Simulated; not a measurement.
## Geometry relaxation, with input and output: Pt

Pt (1 atom in the cell), computed with DFT PBEsol, scalar-relativistic, plane waves, PAW, PAW set soft_1, no spin polarisation.

The structure derives from a Materials Project entry. Figures and captions count atoms from 1; the log counts them from 0 in places.

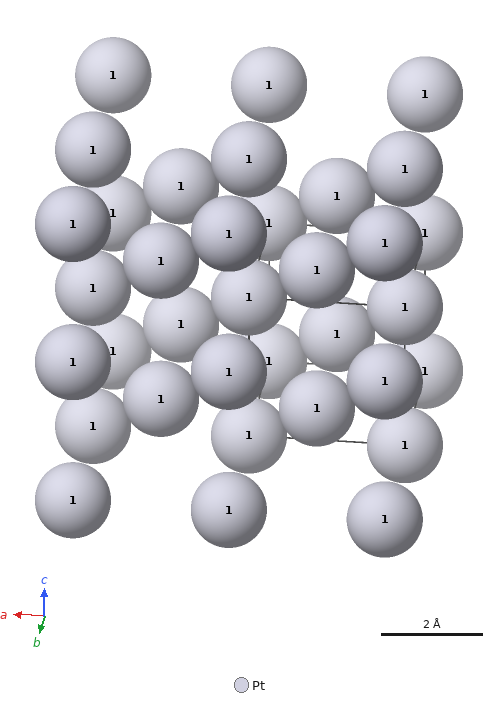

The starting structure (spheres-only view of the cell 2 times as large as that of the calculation, set on its symmetry axes, repeated 2 × 2 × 2, seen at an oblique angle; atoms are numbered from 1 in the order of the input).

Results in brief:

```csv
quantity,value
outcome,converged
space group (tolerance 0.01 Å),Im-3m (229)
electrons treated,18
free energy,−12385.2801 eV
Fermi energy,22.802 eV
gap on the k-point mesh,none (metallic)
pressure,−0.03 GPa
final volume,15.20 Å³
largest force (length of the vector) at the end,under 0.001 eV/Å
final cell,"a = 2.703 Å, b = 2.703 Å, c = 2.703 Å, α = 109.47°, β = 109.47°, γ = 109.47°"
hardware,"1 thread of Intel Xeon (Sapphire Rapids), 32 GiB of memory available, shared host"
wall time,6.7 s
peak memory,0.39 GiB
```

Remarks:

The program warns: the PAW datasets were made with another functional. Spin–orbit coupling is left out, which matters for Pt.

Input file:
```yaml
crystal:
  lattice:
    - [-1.5634467082, 1.5634467082, 1.5634467082]
    - [1.5634467082, -1.5634467082, 1.5634467082]
    - [1.5634467082, 1.5634467082, -1.5634467082]
  atoms:
    - { symbol: Pt, position: [0.0, 0.0, 0.0] }
basis:
  ecutwfc: 420
kpoints:
  mp_grid: { grid: [18, 18, 18] }
hamiltonian:
  xc: pbesol
  pseudopotentials: { kind: paw, paw: { folder: soft_1 } }
scf:
  occupations: { method: gaussian, width: 0.1 }
output:
  forces: true
  stress: true
  eigenvalues: true
  write_density: true
  write_potential: true
  elf: true
  volumetric_format: npy
relax:
  adjacent_minimum: "off"
  f_tol: 0.005
  max_steps: 80
  cell: { stress_tol: 0.05 }
```

Launch command:
```bash
dft run input.yaml --threads 1 --pin off --max-ram 2048MiB --backend cpu --events-out ev --progress --plain --runs-dir out
```

Output:
```
Warning: [file] the record states the generating functional pbe (its physics header spells it `PBE`), which answers neither for hamiltonian.xc's functional nor for the pbesol family's — results may be inconsistent (PPs are generated against a specific XC)
Engine: dft, x86_64-unknown-linux-gnu
Pseudopotentials: kind: paw
Pseudopotential: Pt, paw, valence charge 18, recommended cutoff 420 eV (normal), [file]
Functional definition: PBEsol
  exchange = pbesol_x
  correlation = pbesol_c
Crystal: 1 atoms, lattice volume = 15.287 Å³
Basis set: ecut = 420 eV, 321 PW (Γ), exchange–correlation on 40×40×40 points (8 copies of the dense FFT grid, shifted against one another)
Bands: 13, of which v1, the nominal top of the filled ones, is band 9 counted from 1 (8 counted from 0)
Symmetry: 48 space group operations
Space group: Im-3m (ITA 229), of the structure as read, at distance tolerance 2.5e-5 Å
k-points: 195 of 5832
Non-local potential: Pt, projectors of the file, l = 0: 3, l = 1: 2, l = 2: 2, l = 3: 1
PAW form: soft (Blöchl's): semilocal exchange-correlation on the pseudo side does not see the compensation charge
PAW frozen core: Pt, regenerated for the run's functional, and the local potential with it (the file was generated under x = pbe(κ = 0.804, μ = 0.2195149727645171), c = pbe(β = 0.06672455060314922))
PAW one-centre angular grid: Pt, 590 points (default); XC on 64 Gauss nodes
Initial density: superposition of atomic densities (chi_scale 0.1, normalization cell)
Initial wavefunctions: pseudopotential atomic-orbital guess
Functional: x = pbesol(κ = 0.804, μ = 0.12345679012345678), c = pbesol(β = 0.046)
SCF iter   1: F=—  HF=-12385.677223 eV  |F-HF|=—  |Δ(HF+E_count)|=         —  Δρ=9.36e-2  dr2=1.17e0  ethr=3.10e-3  ⟨swp⟩=5.0  Hψ=12990  notcnv=0
preconditioner: auto → none  [metal: Δε(μ)=0.015 eV  Ē_g=13.671 eV  σ=0.100 eV  W_gap=0.09  n_scr=0 (ndim 8)  ℏωp=30.0 eV  f_vac=0.000  D(μ)=0.69/eV (n_scr^D=12)]
SCF iter   2: F=—  HF=-12385.299166 eV  |F-HF|=—  |Δ(HF+E_count)|=   3.78e-1  Δρ=2.86e-2  dr2=4.80e-2  ethr=3.10e-3  ⟨swp⟩=2.4  Hψ=5953  notcnv=0  defer=20
SCF iter   3: F=—  HF=-12385.281837 eV  |F-HF|=—  |Δ(HF+E_count)|=   1.73e-2  Δρ=1.27e-2  dr2=6.59e-3  ethr=2.67e-4  ⟨swp⟩=2.7  Hψ=5011  notcnv=0  defer=20
SCF iter   4: F=—  HF=-12385.279653 eV  |F-HF|=—  |Δ(HF+E_count)|=   2.18e-3  Δρ=1.53e-3  dr2=7.85e-5  ethr=3.66e-5  ⟨swp⟩=1.0  Hψ=2520  notcnv=0  defer=20
SCF iter   5: F=—  HF=-12385.279650 eV  |F-HF|=—  |Δ(HF+E_count)|=   3.17e-6  Δρ=9.56e-5  dr2=9.35e-7  ethr=4.36e-7  ⟨swp⟩=2.6  Hψ=4219  notcnv=0  defer=20
SCF iter   6: F=-12385.279650 eV  HF=-12385.279650 eV  |F-HF|=3.95e-10  |Δ(HF+E_count)|=   1.01e-7  Δρ=5.19e-6  dr2=1.31e-9  ethr=5.56e-10  ⟨swp⟩=8.7  Hψ=16266  notcnv=0
SCF 1 converged in 6 iterations: F = -12385.279650 eV  dr2 = 1.31e-9
  greatest PAW one-centre occupation: 1.000 electrons in one spin orbital (limit 2), on the Pt atom at site 0 (counted from 0), in its partial waves of l = 0
relax step   1: F+E_penalty+E_count = -12385.27965017 eV  Δ(F+E_penalty+E_count) = +0.000e0 eV  max|allowed force component| = 0.000e0 eV/Å  Δτ_max = 0.0000 Å  P = -1.606 GPa  Ω = 15.287 Å³  (6 SCF iters, dr2 threshold 1.00e-7 eV, accepted)
Crystal: 1 atoms, lattice volume = 15.039 Å³
Initial density: handed on by an earlier stage of this run
Initial wavefunctions: those handed on with the density
iter 1 solved again at ethr=7.13e-7 eV; its pass at ethr=3.10e-3 eV (dr2=1.28e-4 eV) is discarded
SCF iter   1: F=—  HF=-12385.278801 eV  |F-HF|=—  |Δ(HF+E_count)|=         —  Δρ=1.19e-3  dr2=1.16e-4  ethr=7.13e-7  ⟨swp⟩=1.2  Hψ=16868  notcnv=0
preconditioner: auto → none  [metal: Δε(μ)=0.020 eV  Ē_g=14.134 eV  σ=0.100 eV  W_gap=0.11  n_scr=0 (ndim 8)  ℏωp=30.3 eV  f_vac=0.000  D(μ)=0.57/eV (n_scr^D=0)]
SCF iter   2: F=—  HF=-12385.278784 eV  |F-HF|=—  |Δ(HF+E_count)|=   1.65e-5  Δρ=5.54e-4  dr2=1.47e-5  ethr=6.43e-7  ⟨swp⟩=2.3  Hψ=3377  notcnv=0
SCF iter   3: F=—  HF=-12385.278785 eV  |F-HF|=—  |Δ(HF+E_count)|=   1.81e-7  Δρ=1.76e-4  dr2=2.06e-6  ethr=8.17e-8  ⟨swp⟩=2.1  Hψ=4319  notcnv=0
SCF iter   4: F=-12385.278785 eV  HF=-12385.278785 eV  |F-HF|=5.46e-9  |Δ(HF+E_count)|=   2.17e-7  Δρ=1.37e-5  dr2=6.85e-9  ethr=5.56e-10  ⟨swp⟩=5.2  Hψ=13904  notcnv=0
SCF 2 converged in 4 iterations: F = -12385.278785 eV  dr2 = 6.85e-9
relax step   2: F+E_penalty+E_count = -12385.27878487 eV  Δ(F+E_penalty+E_count) = +8.653e-4 eV  max|allowed force component| = 0.000e0 eV/Å  Δτ_max = 0.0000 Å  P = +2.954 GPa  Ω = 15.039 Å³  energy of the carried Pulay correction = +1.142e-4 eV  (4 SCF iters, dr2 threshold 1.00e-7 eV, rejected (line search))
Crystal: 1 atoms, lattice volume = 15.199 Å³
iter 1 solved again at ethr=1.93e-7 eV; its pass at ethr=3.10e-3 eV (dr2=3.47e-5 eV) is discarded
SCF iter   1: F=—  HF=-12385.280151 eV  |F-HF|=—  |Δ(HF+E_count)|=         —  Δρ=7.61e-4  dr2=4.90e-5  ethr=1.93e-7  ⟨swp⟩=2.0  Hψ=16763  notcnv=0
preconditioner: auto → none  [metal: Δε(μ)=0.024 eV  Ē_g=14.019 eV  σ=0.100 eV  W_gap=0.13  n_scr=0 (ndim 8)  ℏωp=30.1 eV  f_vac=0.000  D(μ)=0.59/eV (n_scr^D=0)]
SCF iter   2: F=—  HF=-12385.280144 eV  |F-HF|=—  |Δ(HF+E_count)|=   6.51e-6  Δρ=3.59e-4  dr2=6.39e-6  ethr=1.93e-7  ⟨swp⟩=2.0  Hψ=3496  notcnv=0
SCF iter   3: F=—  HF=-12385.280142 eV  |F-HF|=—  |Δ(HF+E_count)|=   2.39e-6  Δρ=1.18e-4  dr2=9.06e-7  ethr=3.55e-8  ⟨swp⟩=2.1  Hψ=4312  notcnv=0
SCF iter   4: F=—  HF=-12385.280144 eV  |F-HF|=—  |Δ(HF+E_count)|=   2.09e-6  Δρ=8.29e-6  dr2=2.47e-9  ethr=5.03e-9  ⟨swp⟩=2.2  Hψ=3405  notcnv=0
SCF iter   5: F=-12385.280144 eV  HF=-12385.280144 eV  |F-HF|=7.28e-12  |Δ(HF+E_count)|=   3.04e-9  Δρ=4.84e-7  dr2=9.02e-12  ethr=1.00e-12  ⟨swp⟩=4.0  Hψ=11569  notcnv=0
SCF 3 converged in 5 iterations: F = -12385.280144 eV  dr2 = 9.02e-12
relax step   3: F+E_penalty+E_count = -12385.28014389 eV  Δ(F+E_penalty+E_count) = -4.937e-4 eV  max|allowed force component| = 0.000e0 eV/Å  Δτ_max = 0.0000 Å  P = -0.036 GPa  Ω = 15.199 Å³  energy of the carried Pulay correction = +4.041e-5 eV  (5 SCF iters, accepted)
Initial wavefunctions: pseudopotential atomic-orbital guess (no wavefunctions were taken with the density)
iter 1 solved again at ethr=6.43e-8 eV; its pass at ethr=3.10e-3 eV (dr2=1.16e-5 eV) is discarded
SCF iter   1: F=—  HF=-12385.280109 eV  |F-HF|=—  |Δ(HF+E_count)|=         —  Δρ=1.38e-5  dr2=5.16e-9  ethr=6.43e-8  ⟨swp⟩=2.9  Hψ=19873  notcnv=0
preconditioner: auto → none  [metal: Δε(μ)=0.022 eV  Ē_g=14.017 eV  σ=0.100 eV  W_gap=0.13  n_scr=0 (ndim 8)  ℏωp=30.1 eV  f_vac=0.000  D(μ)=0.59/eV (n_scr^D=0)]
SCF iter   2: F=—  HF=-12385.280110 eV  |F-HF|=—  |Δ(HF+E_count)|=   5.70e-7  Δρ=6.45e-6  dr2=1.00e-9  ethr=2.87e-11  ⟨swp⟩=2.1  Hψ=4236  notcnv=0
SCF iter   3: F=—  HF=-12385.280110 eV  |F-HF|=—  |Δ(HF+E_count)|=  3.71e-10  Δρ=1.26e-6  dr2=1.47e-10  ethr=5.57e-12  ⟨swp⟩=2.3  Hψ=4261  notcnv=0
SCF iter   4: F=-12385.280110 eV  HF=-12385.280110 eV  |F-HF|=7.28e-12  |Δ(HF+E_count)|=  2.18e-11  Δρ=2.91e-7  dr2=2.65e-12  ethr=1.00e-12  ⟨swp⟩=3.3  Hψ=10686  notcnv=0
SCF 4 converged in 4 iterations: F = -12385.280110 eV  dr2 = 2.65e-12
relax step   4: F+E_penalty+E_count = -12385.28010968 eV  Δ(F+E_penalty+E_count) = +3.421e-5 eV  max|allowed force component| = 0.000e0 eV/Å  Δτ_max = 0.0000 Å  P = -0.033 GPa  Ω = 15.199 Å³  stress off target by 3.35e-2 GPa  SCF on the basis re-selected at this cell (its energy is not comparable with the rows above)  (4 SCF iters)
```

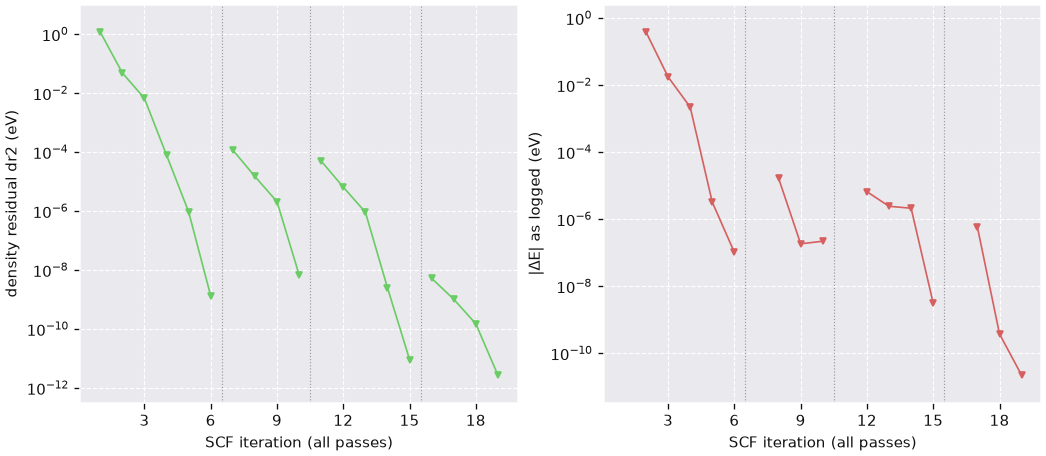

Convergence of the self-consistent field: density residual dr2 and size of the energy change against the SCF iteration. The dotted lines part the SCF passes of the relaxation: geometry steps, rejected trials and re-solves on a re-selected basis. The passes take 6, 4, 5 and 4 iterations.

```
basis re-selected at this cell: Δ(F+E_penalty+E_count) = +3.421e-5 eV, ΔP = +0.003 GPa vs the last step (what re-selecting the basis moved, of the pressure what is left beyond the Pulay correction that the steps carried, after the strain that the cell walked since its last selection, with what the two solves' SCF thresholds leave and, on support functions, any second-order correction that the steps lacked; it is no measure of the basis error at this ecutwfc). This SCF's stress stands 3.35e-2 GPa from its target on what of the cell is left free (relax.cell.stress_tol is 5.00e-2 GPa) and its largest allowed force component is 0.00e0 eV/Å (relax.f_tol is 5.00e-3 eV/Å): within both
SCF converged after 4 iterations
Free energy (F): -12385.280110 eV
Harris-Foulkes:  -12385.280110 eV  (|F-HF|=7.28e-12)
Internal energy: -12385.277152 eV  (E = F + TS)
E sigma→0 (E₀):  -12385.278631 eV
Entropy (-TS):   -0.002957 eV (-2.957 meV/atom)
Fermi energy:    22.802210 eV
--- Per-component energies (eV) ---
  E_band       = -134.938192
  E_kinetic    = 597.292631
  E_local      = -1437.477959  (includes V_loc(G=0)·N_el)
  E_nonlocal   = 207.324676
  E_hartree    = 544.538001
  E_xc         = -231.066645
  E_vxc        = -270.969571  (∫ρ·V_xc dr)
  E_paw        = -9345.987397  (= ΣΔE_a)
  E_vpaw       = -320.185127  (= ΣTr[D̂ρ^β])
  E_aug_tail   = 0.001156  (compensation charges beyond the density's cutoff)
  E_ewald      = -2720.188646
  E_core_change = 0.287031  (= ΣΔE_core)
  E_smearing   = -0.002957  (= −TS)
  E_closure    = 0.000000  (closes the sum)
  Σ components = -12385.280110   (vs F -12385.280110, Δ=0.00e0)
--- Forces (eV/Å), atoms counted from 1 ---
  atom   1  Pt     0.00000000    -0.00000000     0.00000000
  max |Σ_I F_I| component: 8.42e-32 eV/Å
--- Stress (GPa, compression-positive) ---
       -0.033458       0.000000       0.000000
       -0.000000      -0.033458       0.000000
       -0.000000      -0.000000      -0.033458
  P = ⅓ Tr σ = -0.0335 GPa (-0.335 kbar)
--- Band table (eV; the first three rows and the last of 195) ---
  k-point 0: bands = ["-75.5591", "-29.4375", "-29.4375", "-29.4375", "12.7754", "19.0434", "19.0434", "19.0434", "21.7118", "21.7118", "39.7703", "39.7703", "39.7703"]
  k-point 1: bands = ["-75.5581", "-29.4521", "-29.4426", "-29.4374", "12.9069", "18.9902", "19.0433", "19.1506", "21.6409", "21.7154", "39.8369", "39.8968", "39.9632"]
  k-point 2: bands = ["-75.5550", "-29.4943", "-29.4572", "-29.4371", "13.2898", "18.8402", "19.0347", "19.4674", "21.4711", "21.7280", "39.9537", "40.1199", "40.5283"]
  k-point 194: bands = ["-75.4952", "-29.7907", "-29.7907", "-29.7907", "16.2715", "16.2715", "23.3352", "23.3352", "23.3352", "30.4631", "30.4631", "30.4631", "36.0481"]
--- Relaxed structure (3 steps of the walk, 2 accepted, 1 SCFs on fresh bases) ---
  F+E_penalty+E_count = -12385.28010968 eV   max|allowed force component| = 0.000e0 eV/Å   (the final SCF, on the basis selected at the relaxed cell)
  cell:  # Å, volume = 15.1986 Å³
    - [-1.5604422863727518, 1.5604422863727518, 1.5604422863727518]
    - [1.5604422863727518, -1.5604422863727518, 1.5604422863727518]
    - [1.5604422863727518, 1.5604422863727518, -1.5604422863727518]
  atoms:
    - { symbol: Pt, position: [0.0, 0.0, 0.0] }
```

Trajectory as extended XYZ (Å, eV, eV/Å), 4 frames, from step=1 to step=4:
```
1
Lattice="-1.5634 1.5634 1.5634 1.5634 -1.5634 1.5634 1.5634 1.5634 -1.5634" Properties=species:S:1:pos:R:3:forces:R:3 step=1 energy=-12385.27965 pressure_GPa=-1.61
Pt    0.0000    0.0000    0.0000    0.0000   0.0000   0.0000
1
Lattice="-1.5550 1.5550 1.5550 1.5550 -1.5550 1.5550 1.5550 1.5550 -1.5550" Properties=species:S:1:pos:R:3:forces:R:3 step=2 energy=-12385.27879 pressure_GPa=2.95 accepted=F
Pt    0.0000    0.0000    0.0000    0.0000   0.0000   0.0000
1
Lattice="-1.5604 1.5604 1.5604 1.5604 -1.5604 1.5604 1.5604 1.5604 -1.5604" Properties=species:S:1:pos:R:3:forces:R:3 step=3 energy=-12385.28014 pressure_GPa=-0.04
Pt    0.0000    0.0000    0.0000    0.0000   0.0000   0.0000
1
Lattice="-1.5604 1.5604 1.5604 1.5604 -1.5604 1.5604 1.5604 1.5604 -1.5604" Properties=species:S:1:pos:R:3:forces:R:3 step=4 energy=-12385.28011 pressure_GPa=-0.03
Pt    0.0000    0.0000    0.0000    0.0000   0.0000   0.0000
```

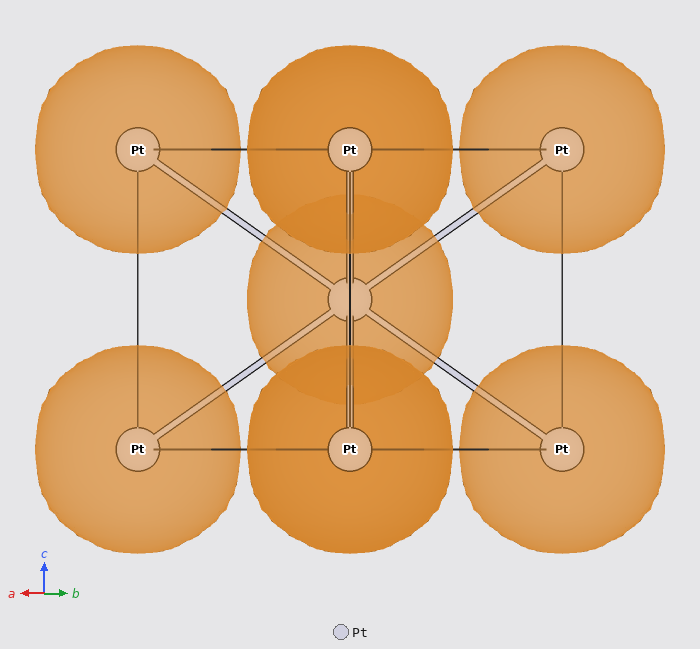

Isosurface of the valence pseudo-density at 0.6 e/Å³ (orange), seen along [110]. Sticks mark near contacts. The outline is the cell set on symmetry axes. At this value the density breaks into separate islands; it holds about 80 % of the electrons treated as valence (semicore included). It is pinched off along the Pt–Pt (2.70 Å) contacts. On the grid the lowest density along these lines, outside the cores, is 0.42 e/Å³ (Pt–Pt, 2.70 Å). The fields are those of the smooth PAW valence density.

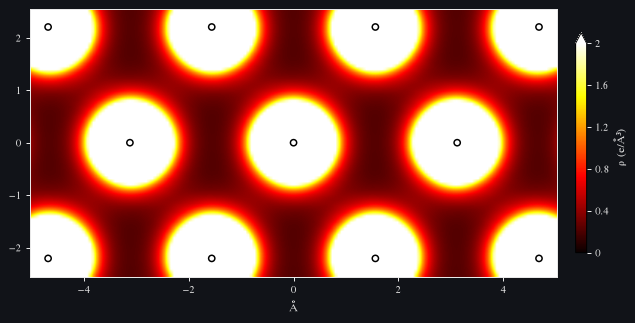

Valence electron density on the (101̄) plane of the conventional cell. Circles mark the nuclei in the plane (Pt). Pt–Pt (2.70 Å): ρ is about 0.42 e/Å³ halfway. Away from the nuclei the density in this plane falls to 0.22 e/Å³ at its lowest.
